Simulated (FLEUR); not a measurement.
# A series of single points on MnO

System: MnO (2 atoms in the cell).
Method: Kohn-Sham DFT of a periodic cell, PBE, all-electron, spin-polarised (FLEUR MaX-R8.1 (later development tree)).

The 7 runs differ only in the geometry, by an even scaling of the cell at fixed fractional positions. The structure derives from a Materials Project entry.

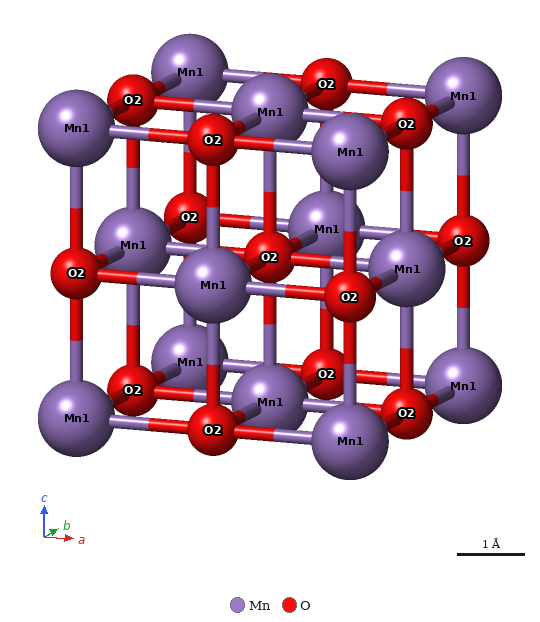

Figure 1. The structure of run 4 (ball-and-stick view of the cell 4 times as large as that of the calculation, set on its symmetry axes, seen slightly off an axis; atoms are numbered from 1 in the order of the input).

### Input of run 4
```
<?xml version="1.0" encoding="UTF-8" standalone="no"?>
<fleurInput fleurInputVersion="0.39">
   <comment>
      MnO                                                                                                 
   </comment>
   <calculationSetup>
      <cutoffs Kmax="4.27" Gmax="13.2" GmaxXC="13.2" numbands="0"/>
      <scfLoop itmax="60" minDistance="0.00001" maxIterBroyd="15" imix="Anderson" alpha="0.05" precondParam="0.0" spinf="2.0" sdNocoIR="T"/>
      <coreElectrons ctail="T" frcor="F" kcrel="0" coretail_lmax="0"/>
      <xcFunctional name="pbe" relativisticCorrections="F"/>
      <magnetism jspins="2"/>
      <soc l_soc="F" theta="0.0" phi="0.0" spav="F"/>
      <expertModes spex="0" secvar="F"/>
      <geometryOptimization l_f="T" forcealpha="1.0" forcemix="BFGS" epsdisp="0.0005" epsforce="0.0002"/>
      <ldaU l_linMix="F" mixParam="0.05" spinf="1.0"/>
   </calculationSetup>
   <cell>
      <bzIntegration valenceElectrons="21.0" mode="hist" fermiSmearingEnergy="0.00183747">
         <kPointListSelection listName="default-1"/>
         <!-- k-points included here -->
         <xi:include xmlns:xi="http://www.w3.org/2001/XInclude" href="kpts.xml"> </xi:include>
      </bzIntegration>
      <!-- symmetry operations included here -->
      <xi:include xmlns:xi="http://www.w3.org/2001/XInclude" href="sym.xml"> </xi:include>
      <bulkLattice scale="1.0">
         <bravaisMatrix>
            <row-1>    0.0000000000000000     4.2025764846803328     4.2025764846803328</row-1>
            <row-2>    4.2025764846803328     0.0000000000000000     4.2025764846803328</row-2>
            <row-3>    4.2025764846803328     4.2025764846803328     0.0000000000000000</row-3>
         </bravaisMatrix>
      </bulkLattice>
   </cell>
   <atomSpecies>
      <species name="Manganese 4.000" element="Mn" atomicNumber="25">
         <mtSphere radius="2.14" gridPoints="731" logIncrement="0.017"/>
         <atomicCutoffs lmax="9" lnonsphr="7"/>
         <electronConfig flipSpins="F">
            <coreConfig>(1s1/2) (2s1/2) (2p1/2) (2p3/2)</coreConfig>
            <valenceConfig>(3s1/2) (3p1/2) (3p3/2) (4s1/2) (3d3/2) (3d5/2)</valenceConfig>
            <stateOccupation state="(3d3/2)" spinUp="1.5" spinDown="0.5"/>
            <stateOccupation state="(3d5/2)" spinUp="3.0" spinDown="0.0"/>
         </electronConfig>
         <energyParameters s="4" p="4" d="3" f="4"/>
         <lo type="SCLO" l="0" n="3" eDeriv="0"/>
         <lo type="SCLO" l="1" n="3" eDeriv="0"/>
         <lo type="SCLO" l="1" n="3" eDeriv="1"/>
         <lo type="SCLO" l="2" n="3" eDeriv="2"/>
         <lo type="SCLO" l="3" n="4" eDeriv="2"/>
      </species>
      <species name="Oxygen (O)" element="O" atomicNumber="8">
         <mtSphere radius="1.64" gridPoints="559" logIncrement="0.019"/>
         <atomicCutoffs lmax="8" lnonsphr="6"/>
         <electronConfig flipSpins="F">
            <coreConfig>(1s1/2)</coreConfig>
            <valenceConfig>(2s1/2) (2p1/2) (2p3/2)</valenceConfig>
            <stateOccupation state="(2p1/2)" spinUp="0.666667" spinDown="0.666667"/>
            <stateOccupation state="(2p3/2)" spinUp="1.333333" spinDown="1.333333"/>
         </electronConfig>
         <energyParameters s="2" p="2" d="3" f="4"/>
         <lo type="SCLO" l="0" n="2" eDeriv="2"/>
         <lo type="SCLO" l="1" n="2" eDeriv="2"/>
         <lo type="SCLO" l="2" n="3" eDeriv="2"/>
      </species>
   </atomSpecies>
   <atomGroups>
      <atomGroup species="Manganese 4.000">
         <relPos label="                   1">.0000000000 .0000000000 .0000000000</relPos>
         <force calculate="T" relaxXYZ="TTT"/>
      </atomGroup>
      <atomGroup species="Oxygen (O)">
         <relPos label="                   2">1.000/2.000 1.000/2.000 1.000/2.000</relPos>
         <force calculate="T" relaxXYZ="TTT"/>
      </atomGroup>
   </atomGroups>
   <output dos="F" band="F" slice="F">
      <checks vchk="F" cdinf="F"/>
      <bandDOS minEnergy="-.5*Htr" maxEnergy="0.5*Htr" sigma="0.015" storeEVData="T"/>
      <vacuumDOS vacdos="F" integ="F" star="F" nstars="0" locx1="0.0" locy1="0.0" locx2="0.0" locy2="0.0" nstm="0" tworkf="0.0"/>
      <unfoldingBand unfoldBand="F" supercellX="1" supercellY="1" supercellZ="1"/>
      <plotting iplot="0" polar="F">
         <plot TwoD="T" vec1="  1.0  0.0  0.0" vec2="  0.0  1.0  0.0" vec3="  0.0  0.0  1.0" zero="  0.0  0.0  0.0" file="plot"/>
      </plotting>
      <chargeDensitySlicing numkpt="0" minEigenval="0.0" maxEigenval="0.0" nnne="0" pallst="F"/>
      <specialOutput eonly="F"/>
      <moessbauerParams electricFieldGradient="T" isomerShift="T" coreHyperfine="T" valenceHyperfine="T"/>
      <magneticCircularDichroism mcd="F" energyLo="-10.0" energyUp="0.0"/>
   </output>
  <!-- We include the file relax.xml here to enable relaxations (see documentation) -->
  <xi:include xmlns:xi="http://www.w3.org/2001/XInclude" href="relax.xml"> <xi:fallback/> </xi:include>
</fleurInput>
```

Command:
```bash
inpgen -f crystal.txt -profile fastHighL; fleur_MPI
```

Lattice vectors (Å) and fractional positions of run 4:
```
   0.000000    2.223908    2.223908
   2.223908    0.000000    2.223908
   2.223908    2.223908    0.000000
Mn  0.000000  0.000000  0.000000
O   0.500000  0.500000  0.500000
```

Run 6 has the same physical settings and fractional positions; its lattice vectors (Å) are:
```
   0.000000    2.253173    2.253173
   2.253173    0.000000    2.253173
   2.253173    2.253173    0.000000
```

### Results, with one run withheld

| run | volume per atom (Å³) | free energy per atom, from the lowest run given (meV) |
| --- | --- | --- |
| 1 | 10.339 | 12.81 |
| 2 | 10.559 | 6.08 |
| 3 | 10.779 | 1.42 |
| 4 | 10.999 | 0.00 |
| 5 | 11.219 | 1.50 |
| 6 | 11.439 | ? |
| 7 | 11.659 | 14.34 |

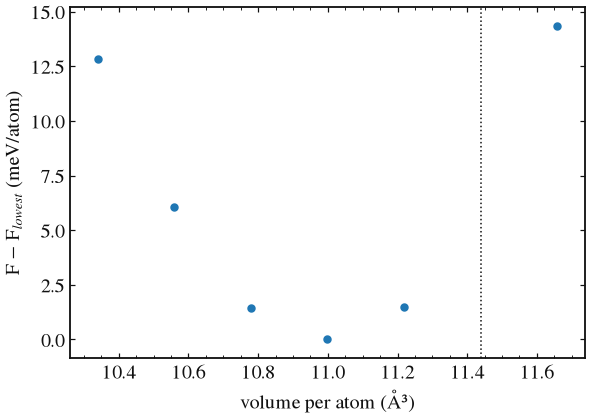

Figure 2. Free energy per atom of the runs given; the dotted line marks run 6.

Fit the runs given and predict run 6.

A cubic polynomial in V^(−2/3) (the Birch–Murnaghan form), fitted to the 6 runs given, misses them by at most 0.13 meV per atom. With x = V^(−2/3) − 0.20327 Å⁻², it reads F = 0.246 + 469.78 x + 1.9748e+05 x² − 4.4243e+06 x³ (meV per atom). At run 6 it gives 6.22 meV per atom, and the run itself gives 6.80. The fit has its minimum at 11.005 Å³ per atom, where V d²F/dV² gives 112 GPa: the bulk modulus at this level, since symmetry fixes the shape and the positions.

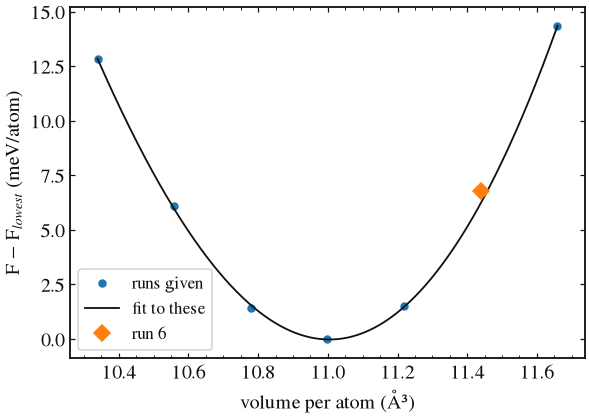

Figure 3. The fit and the withheld run.

### Output (run 6)
```
Welcome to FLEUR        (www.flapw.de)
      MaX-Release 8.1          (www.max-centre.eu)

 ========== k-point set info ==========
 Selected k-point list: default-1
 k-point list type: mesh
 10 x 10 x 10
 Number of k points: 47

 ------------Calculation Setup---------------------------
 Number of MPI-tasks      :            1
 Number of PE/node        :            1
 Number of OMP-threads    :            1
 Most efficient MPI parallelization for:
           1          47
 Additional eigenvalue parallelization possible
 Number of basis functions:          280
 Approximate size of matrices (H+S) per k-point:         0.001 GB
 --------------------------------------------------------

 Iteration:     1   Distance:      20.33254863 me/bohr^3

 Iteration:     2   Distance:      17.18593242 me/bohr^3

 Iteration:     3   Distance:      10.18173303 me/bohr^3

 Iteration:     4   Distance:       8.84120112 me/bohr^3

 Iteration:     5   Distance:       5.13649717 me/bohr^3

 Iteration:     6   Distance:       2.87873622 me/bohr^3

 Iteration:     7   Distance:       1.15541348 me/bohr^3

 Iteration:     8   Distance:       0.32537879 me/bohr^3

 Iteration:     9   Distance:       0.11772649 me/bohr^3

 Iteration:    10   Distance:       0.03776359 me/bohr^3

 Iteration:    11   Distance:       0.03885885 me/bohr^3

 Iteration:    12   Distance:       0.00506804 me/bohr^3

 Iteration:    13   Distance:       0.00853884 me/bohr^3

 Iteration:    14   Distance:       0.00197918 me/bohr^3

 Iteration:    15   Distance:       0.00153146 me/bohr^3

 Iteration:    16   Distance:       0.00145749 me/bohr^3

 Iteration:    17   Distance:       0.00101884 me/bohr^3

 Iteration:    18   Distance:       0.00017666 me/bohr^3

 Iteration:    19   Distance:       0.00006616 me/bohr^3

 Iteration:    20   Distance:       0.00001146 me/bohr^3

 Iteration:    21   Distance:       0.00000854 me/bohr^3

 ********************************************************************
 Run finished successfully
 Stop message:
   all done
 ********************************************************************
```

Wall time of the runs with 2 atoms in the input: PBE equation of state (6 runs), 35 to 44 s each; PBE single point, 92 s. They ran on one thread of Arm Neoverse V1. This isn't a like-for-like benchmark. The hosts were shared, so the times are rough.
